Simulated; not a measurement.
SrTiO3: geometry relaxation (part 3 of 3)

SrTiO3 (slab, 30 atoms in the cell); DFT PBEsol, scalar-relativistic, plane waves, PAW, no spin polarisation; cutoff 420 eV, 5×5×1 k-mesh, Gaussian smearing of 0.05 eV. The structure derives from an entry of the Crystallography Open Database. It belongs to a series of runs on one base structure; here: (1 1 0) slab, atoms relaxed.

Trajectory as extended XYZ, continued:
```
30
Lattice="5.5043 0.0000 0.0000 0.0344 5.5042 0.0000 0.0000 0.0000 24.8911" Properties=species:S:1:pos:R:3:forces:R:3 step=2 energy=-45938.90972
Sr    2.7191   -0.0328    7.6893   -0.0641  -0.0637  -0.2553
Sr    0.0503    2.7849    7.6893    0.0641   0.0637  -0.2553
O     0.1573    5.3806    7.4432   -0.0054   0.0054   0.8134
O     2.6465    2.8757    7.4432    0.0054  -0.0054   0.8134
O     4.1369    1.3761    9.2312    0.0000   0.0000   0.2379
Ti    2.7669    2.7546    9.3961    0.1508  -0.1518  -1.0140
Ti    0.0025   -0.0025    9.3961   -0.1508   0.1518  -1.0140
O     1.3847    1.3761    9.4222    0.0000   0.0000   0.0801
O     4.1541    4.1282    9.4222    0.0000   0.0000   0.0801
O     1.4019    4.1282    9.6128    0.0000   0.0000  -0.1143
Sr    0.0173    2.7522   11.3878   -0.0237  -0.0236   0.2073
Sr    2.7521    0.0000   11.3878    0.0237   0.0236   0.2073
O     2.9018    2.6189   11.3553    0.0020  -0.0020   0.4230
O     5.3720    0.1332   11.3553   -0.0020   0.0020   0.4230
O     1.4019    4.1282   13.1196    0.0000   0.0000  -0.0131
Ti   -0.0011    0.0011   13.3008   -0.0520   0.0523  -0.4967
Ti    2.7705    2.7510   13.3008    0.0520  -0.0523  -0.4967
O     4.1541    4.1282   13.3102    0.0000   0.0000  -0.0154
O     1.3847    1.3761   13.3102    0.0000   0.0000  -0.0154
O     4.1369    1.3761   13.5030    0.0000   0.0000   0.0066
Sr    2.7523    0.0001   15.3417    0.0364   0.0362   0.1359
Sr    0.0171    2.7520   15.3417   -0.0364  -0.0362   0.1359
O     0.1695    5.3683   15.2393   -0.0542   0.0545   1.1832
O     2.6343    2.8880   15.2393    0.0542  -0.0545   1.1832
O     4.1369    1.3761   17.0317    0.0000   0.0000   0.2310
Ti    2.7574    2.7642   17.1389   -0.3070   0.3089  -1.2021
Ti    0.0120   -0.0121   17.1389    0.3070  -0.3089  -1.2021
O     1.3847    1.3761   17.1966    0.0000   0.0000   0.0079
O     4.1541    4.1282   17.1966    0.0000   0.0000   0.0079
O     1.4019    4.1282   17.3771    0.0000   0.0000  -0.0823
30
Lattice="5.5043 0.0000 0.0000 0.0344 5.5042 0.0000 0.0000 0.0000 24.8911" Properties=species:S:1:pos:R:3:forces:R:3 step=3 energy=-45939.07858
Sr    2.7136   -0.0383    7.7081   -0.0412  -0.0409  -0.1637
Sr    0.0558    2.7904    7.7081    0.0412   0.0409  -0.1637
O     0.1543    5.3836    7.4780    0.0148  -0.0149   0.2631
O     2.6496    2.8727    7.4780   -0.0148   0.0149   0.2631
O     4.1369    1.3761    9.2353    0.0000   0.0000   0.1807
Ti    2.7706    2.7509    9.3855    0.0769  -0.0774  -0.4585
Ti   -0.0012    0.0012    9.3855   -0.0769   0.0774  -0.4585
O     1.3847    1.3761    9.4202    0.0000   0.0000   0.0771
O     4.1541    4.1282    9.4202    0.0000   0.0000   0.0771
O     1.4019    4.1282    9.6027    0.0000   0.0000  -0.0687
Sr    0.0171    2.7520   11.4088   -0.0071  -0.0070   0.1644
Sr    2.7523    0.0001   11.4088    0.0071   0.0070   0.1644
O     2.9024    2.6183   11.3628   -0.0077   0.0077   0.3014
O     5.3713    0.1338   11.3628    0.0077  -0.0077   0.3014
O     1.4019    4.1282   13.1230    0.0000   0.0000  -0.0221
Ti   -0.0021    0.0022   13.2961   -0.0290   0.0292  -0.3992
Ti    2.7715    2.7500   13.2961    0.0290  -0.0292  -0.3992
O     4.1541    4.1282   13.3109    0.0000   0.0000  -0.0150
O     1.3847    1.3761   13.3109    0.0000   0.0000  -0.0150
O     4.1369    1.3761   13.5026    0.0000   0.0000   0.0111
Sr    2.7562    0.0040   15.3596    0.0440   0.0437   0.1630
Sr    0.0132    2.7481   15.3596   -0.0440  -0.0437   0.1630
O     0.1699    5.3679   15.2476   -0.0498   0.0501   0.3472
O     2.6340    2.8884   15.2476    0.0498  -0.0501   0.3472
O     4.1369    1.3761   17.0349    0.0000   0.0000   0.0316
Ti    2.7487    2.7729   17.0913   -0.0541   0.0544  -0.2219
Ti    0.0207   -0.0208   17.0913    0.0541  -0.0544  -0.2219
O     1.3847    1.3761   17.1721    0.0000   0.0000  -0.0885
O     4.1541    4.1282   17.1721    0.0000   0.0000  -0.0885
O     1.4019    4.1282   17.3378    0.0000   0.0000  -0.0676
30
Lattice="5.5043 0.0000 0.0000 0.0344 5.5042 0.0000 0.0000 0.0000 24.8911" Properties=species:S:1:pos:R:3:forces:R:3 step=4 energy=-45939.11036
Sr    2.7207   -0.0313    7.6944   -0.0228  -0.0227   0.0081
Sr    0.0487    2.7834    7.6944    0.0228   0.0227   0.0081
O     0.1271    5.4110    7.4652    0.0012  -0.0012  -0.0382
O     2.6767    2.8454    7.4652   -0.0012   0.0012  -0.0382
O     4.1369    1.3761    9.2856    0.0000   0.0000   0.0012
Ti    2.7704    2.7511    9.3492    0.0144  -0.0145   0.0866
Ti   -0.0010    0.0010    9.3492   -0.0144   0.0145   0.0866
O     1.3847    1.3761    9.3917    0.0000   0.0000   0.0574
O     4.1541    4.1282    9.3917    0.0000   0.0000   0.0574
O     1.4019    4.1282    9.5391    0.0000   0.0000  -0.0711
Sr    0.0172    2.7521   11.4654    0.0074   0.0073  -0.1203
Sr    2.7522    0.0000   11.4654   -0.0074  -0.0073  -0.1203
O     2.8563    2.6646   11.3700    0.0208  -0.0209  -0.0946
O     5.4174    0.0875   11.3700   -0.0208   0.0209  -0.0946
O     1.4019    4.1282   13.1923    0.0000   0.0000   0.0692
Ti   -0.0053    0.0054   13.2657    0.0351  -0.0354   0.0609
Ti    2.7747    2.7467   13.2657   -0.0351   0.0354   0.0609
O     4.1541    4.1282   13.2711    0.0000   0.0000   0.1623
O     1.3847    1.3761   13.2711    0.0000   0.0000   0.1623
O     4.1369    1.3761   13.4252    0.0000   0.0000   0.0518
Sr    2.7614    0.0091   15.4404   -0.0215  -0.0213  -0.1945
Sr    0.0080    2.7430   15.4404    0.0215   0.0213  -0.1945
O     0.0984    5.4398   15.2715    0.0122  -0.0123  -0.0236
O     2.7054    2.8165   15.2715   -0.0122   0.0123  -0.0236
O     4.1369    1.3761   17.1403    0.0000   0.0000   0.0453
Ti    2.7577    2.7639   17.0951   -0.0134   0.0135  -0.1070
Ti    0.0117   -0.0118   17.0951    0.0134  -0.0135  -0.1070
O     1.3847    1.3761   17.1532    0.0000   0.0000   0.1203
O     4.1541    4.1282   17.1532    0.0000   0.0000   0.1203
O     1.4019    4.1282   17.2701    0.0000   0.0000   0.0677
30
Lattice="5.5043 0.0000 0.0000 0.0344 5.5042 0.0000 0.0000 0.0000 24.8911" Properties=species:S:1:pos:R:3:forces:R:3 step=5 energy=-45939.13004
Sr    2.7125   -0.0394    7.6963    0.0079   0.0079   0.0006
Sr    0.0569    2.7915    7.6963   -0.0079  -0.0079   0.0006
O     0.1294    5.4087    7.4700    0.0057  -0.0057  -0.0077
O     2.6744    2.8477    7.4700   -0.0057   0.0057  -0.0077
O     4.1369    1.3761    9.2733    0.0000   0.0000   0.0250
Ti    2.7725    2.7490    9.3593    0.0315  -0.0317   0.0035
Ti   -0.0031    0.0032    9.3593   -0.0315   0.0317   0.0035
O     1.3847    1.3761    9.4148    0.0000   0.0000  -0.0224
O     4.1541    4.1282    9.4148    0.0000   0.0000  -0.0224
O     1.4019    4.1282    9.5313    0.0000   0.0000   0.0325
Sr    0.0171    2.7519   11.4449    0.0017   0.0017   0.0108
Sr    2.7523    0.0002   11.4449   -0.0017  -0.0017   0.0108
O     2.8680    2.6529   11.3684    0.0009  -0.0009  -0.0099
O     5.4058    0.0992   11.3684   -0.0009   0.0009  -0.0099
O     1.4019    4.1282   13.1690    0.0000   0.0000   0.0037
Ti   -0.0037    0.0037   13.2757    0.0032  -0.0032   0.0219
Ti    2.7731    2.7484   13.2757   -0.0032   0.0032   0.0219
O     4.1541    4.1282   13.3008    0.0000   0.0000   0.0038
O     1.3847    1.3761   13.3008    0.0000   0.0000   0.0038
O     4.1369    1.3761   13.4446    0.0000   0.0000   0.0060
Sr    2.7599    0.0077   15.4083    0.0020   0.0020  -0.0104
Sr    0.0095    2.7444   15.4083   -0.0020  -0.0020  -0.0104
O     0.1211    5.4170   15.2631   -0.0010   0.0010  -0.0179
O     2.6827    2.8393   15.2631    0.0010  -0.0010  -0.0179
O     4.1369    1.3761   17.1047    0.0000   0.0000  -0.0056
Ti    2.7540    2.7676   17.0891    0.0011  -0.0011   0.0003
Ti    0.0154   -0.0155   17.0891   -0.0011   0.0011   0.0003
O     1.3847    1.3761   17.1632    0.0000   0.0000  -0.0020
O     4.1541    4.1282   17.1632    0.0000   0.0000  -0.0020
O     1.4019    4.1282   17.2876    0.0000   0.0000  -0.0020
30
Lattice="5.5043 0.0000 0.0000 0.0344 5.5042 0.0000 0.0000 0.0000 24.8911" Properties=species:S:1:pos:R:3:forces:R:3 step=6 energy=-45939.13052
Sr    2.7130   -0.0389    7.6975   -0.0099  -0.0098  -0.0022
Sr    0.0564    2.7910    7.6975    0.0099   0.0098  -0.0022
O     0.1330    5.4050    7.4712   -0.0032   0.0032   0.0038
O     2.6708    2.8513    7.4712    0.0032  -0.0032   0.0038
O     4.1369    1.3761    9.2751    0.0000   0.0000  -0.0008
Ti    2.7738    2.7477    9.3606   -0.0201   0.0202   0.0020
Ti   -0.0044    0.0044    9.3606    0.0201  -0.0202   0.0020
O     1.3847    1.3761    9.4113    0.0000   0.0000   0.0000
O     4.1541    4.1282    9.4113    0.0000   0.0000   0.0000
O     1.4019    4.1282    9.5431    0.0000   0.0000  -0.0006
Sr    0.0171    2.7520   11.4465    0.0054   0.0053  -0.0019
Sr    2.7523    0.0001   11.4465   -0.0054  -0.0053  -0.0019
O     2.8719    2.6489   11.3693    0.0008  -0.0008   0.0009
O     5.4018    0.1032   11.3693   -0.0008   0.0008   0.0009
O     1.4019    4.1282   13.1665    0.0000   0.0000  -0.0020
Ti   -0.0036    0.0037   13.2769   -0.0022   0.0022  -0.0012
Ti    2.7730    2.7485   13.2769    0.0022  -0.0022  -0.0012
O     4.1541    4.1282   13.3006    0.0000   0.0000   0.0044
O     1.3847    1.3761   13.3006    0.0000   0.0000   0.0044
O     4.1369    1.3761   13.4527    0.0000   0.0000  -0.0025
Sr    2.7603    0.0080   15.4043    0.0014   0.0013   0.0018
Sr    0.0091    2.7441   15.4043   -0.0014  -0.0013   0.0018
O     0.1247    5.4134   15.2611   -0.0006   0.0006  -0.0017
O     2.6791    2.8430   15.2611    0.0006  -0.0006  -0.0017
O     4.1369    1.3761   17.0984    0.0000   0.0000  -0.0008
Ti    2.7534    2.7682   17.0872   -0.0016   0.0016  -0.0017
Ti    0.0160   -0.0161   17.0872    0.0016  -0.0016  -0.0017
O     1.3847    1.3761   17.1598    0.0000   0.0000   0.0007
O     4.1541    4.1282   17.1598    0.0000   0.0000   0.0007
O     1.4019    4.1282   17.2901    0.0000   0.0000  -0.0027
30
Lattice="5.5043 0.0000 0.0000 0.0344 5.5042 0.0000 0.0000 0.0000 24.8911" Properties=species:S:1:pos:R:3:forces:R:3 step=7 energy=-45939.13058
Sr    2.7119   -0.0400    7.6974   -0.0001  -0.0001   0.0010
Sr    0.0575    2.7921    7.6974    0.0001   0.0001   0.0010
O     0.1331    5.4050    7.4716    0.0012  -0.0012  -0.0006
O     2.6707    2.8514    7.4716   -0.0012   0.0012  -0.0006
O     4.1369    1.3761    9.2747    0.0000   0.0000  -0.0001
Ti    2.7734    2.7480    9.3610    0.0023  -0.0023  -0.0006
Ti   -0.0041    0.0041    9.3610   -0.0023   0.0023  -0.0006
O     1.3847    1.3761    9.4115    0.0000   0.0000   0.0006
O     4.1541    4.1282    9.4115    0.0000   0.0000   0.0006
O     1.4019    4.1282    9.5434    0.0000   0.0000   0.0003
Sr    0.0180    2.7529   11.4463   -0.0014  -0.0014  -0.0001
Sr    2.7514   -0.0008   11.4463    0.0014   0.0014  -0.0001
O     2.8720    2.6489   11.3694   -0.0012   0.0012  -0.0005
O     5.4017    0.1033   11.3694    0.0012  -0.0012  -0.0005
O     1.4019    4.1282   13.1660    0.0000   0.0000  -0.0004
Ti   -0.0038    0.0039   13.2769   -0.0017   0.0017   0.0002
Ti    2.7732    2.7483   13.2769    0.0017  -0.0017   0.0002
O     4.1541    4.1282   13.3014    0.0000   0.0000   0.0005
O     1.3847    1.3761   13.3014    0.0000   0.0000   0.0005
O     4.1369    1.3761   13.4521    0.0000   0.0000  -0.0007
Sr    2.7604    0.0082   15.4044    0.0003   0.0003   0.0000
Sr    0.0090    2.7440   15.4044   -0.0003  -0.0003   0.0000
O     0.1243    5.4138   15.2609    0.0000   0.0000   0.0002
O     2.6795    2.8426   15.2609    0.0000   0.0000   0.0002
O     4.1369    1.3761   17.0982    0.0000   0.0000  -0.0003
Ti    2.7534    2.7682   17.0869   -0.0002   0.0002  -0.0003
Ti    0.0160   -0.0161   17.0869    0.0002  -0.0002  -0.0003
O     1.3847    1.3761   17.1600    0.0000   0.0000   0.0001
O     4.1541    4.1282   17.1600    0.0000   0.0000   0.0001
O     1.4019    4.1282   17.2886    0.0000   0.0000   0.0002
```

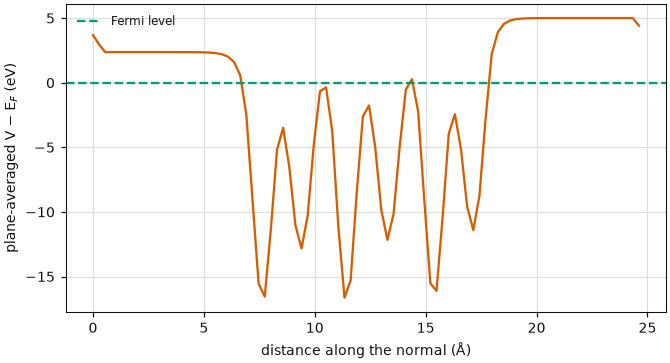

Plane average of the electrostatic potential energy of an electron across the cell, from the Fermi level. The vacuum level lies 5.01 eV above the Fermi level on the upper side and 2.38 eV on the lower.

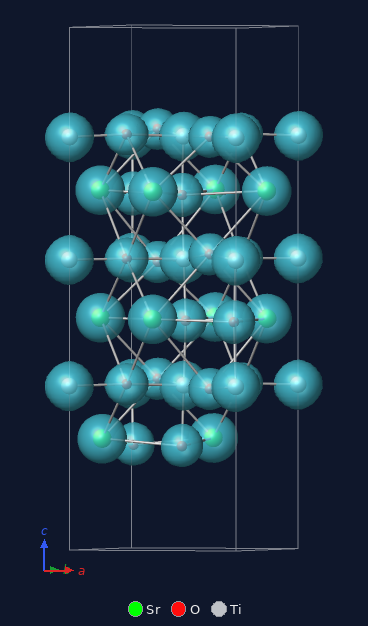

Isosurface of the valence pseudo-density at 1.5 e/Å³ (cyan), seen at an oblique angle. Sticks mark near contacts. At this value the density breaks into separate islands; it holds about 60 % of the electrons treated as valence (semicore included). It is pinched off along the Ti–O (1.83 Å), Sr–O (2.55 Å), Ti–O (1.90 Å) and Ti–O (1.94 Å) contacts. On the grid the lowest density along these lines, outside the cores, is 0.99 e/Å³ (Ti–O, 1.83 Å), 0.23 e/Å³ (Sr–O, 2.55 Å), 0.86 e/Å³ (Ti–O, 1.90 Å) and 0.74 e/Å³ (Ti–O, 1.94 Å). In a PAW calculation such maps are meaningful between the atoms, not at the nuclei.

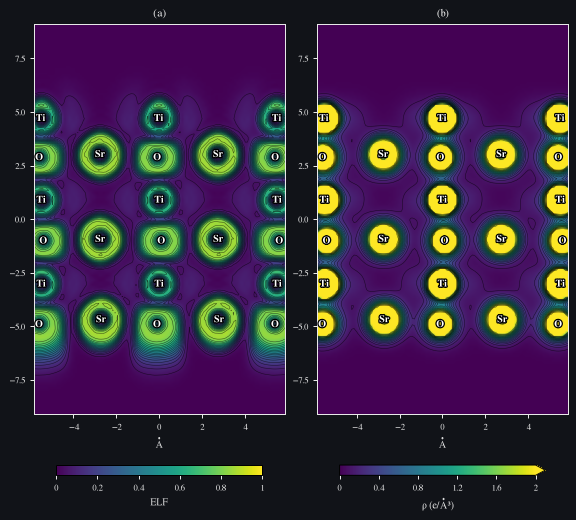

(a) ELF; (b) valence pseudo-density on the (100) plane of the calculation cell, a cut from vacuum to vacuum. Ti–O (1.83 Å): ρ at the midpoint is about 1 e/Å³; the ELF is about 0.30 at the midpoint. Ti–O (1.90 Å): ρ is about 0.86 e/Å³ halfway; the ELF is about 0.25 at the midpoint. Ti–O (1.91 Å): ρ is about 0.79 e/Å³ halfway; the ELF is about 0.25 at the midpoint. Ti–O (1.99 Å): ρ is about 0.63 e/Å³ halfway; the ELF is about 0.20 at the midpoint. The density dies away to nearly zero in the vacuum. The strong features right at Sr and Ti lie inside the PAW spheres (semicore, d or f shells) and say nothing about bonding.

Summary:

- outcome: converged
- electrons treated: 240
- free energy: −45939.1306 eV
- vacuum level above the Fermi level, top face: 5.01 eV
- vacuum level above the Fermi level, bottom face: 2.38 eV
- Fermi energy: 3.289 eV
- gap on the k-point mesh: 0.73 eV
- final volume: 754.13 Å³
- vacuum level above the Fermi level (upper face): 5.01 eV
- largest force (length of the vector) at the end: 0.003 eV/Å
- wall time: 6.8 min (CPU time 27 min)
- peak memory: 2.6 GiB

Remarks:

Warnings of the run: the exchange-correlation potential is rough where the density is thin.

Hardware used: 4 threads of Arm Neoverse V2. The host was shared, and the program was a development build.
